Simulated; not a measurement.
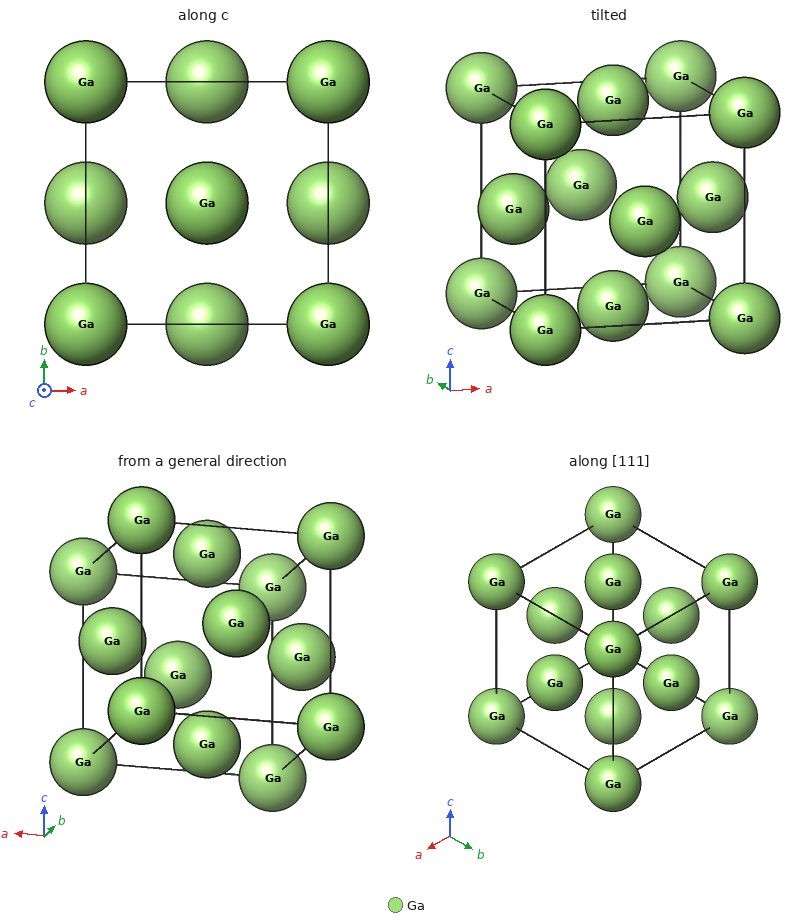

The crystal in a spheres-only representation, seen along the c axis, slightly off an axis, from a general direction and along [111]. Thin lines show the conventional unit cell, with boundary atoms drawn in all their periodic places.

Cell parameters: a = 4.162 Å, b = 4.162 Å, c = 4.162 Å, α = 90.00°, β = 90.00°, γ = 90.00°.

Q: How many atoms make up the cell?

A: 4 (gallium), counting shared atoms by their share.

Q: What are the crystal system and the lattice centring?

A: Face-centred cubic.

Q: Which of the 230 space groups is it?

A: Fm-3m (No. 225), with Ga on 4a.

Origin of the cell: a structure listed in the Materials Project, with elements exchanged, so it need not be a known form of the compound. The final geometry of a relaxation with DFT PBE+D3(BJ), scalar-relativistic, plane waves, PAW is shown.

The PBE+D3(BJ) cell relaxation behind this took 15 s of wall time on one thread (processor not recorded). Command: `dft run input.yaml --threads 1 --pin off --max-ram 1331MiB --backend cpu --events-out ev --progress --plain --runs-dir out`. The program was a development build.
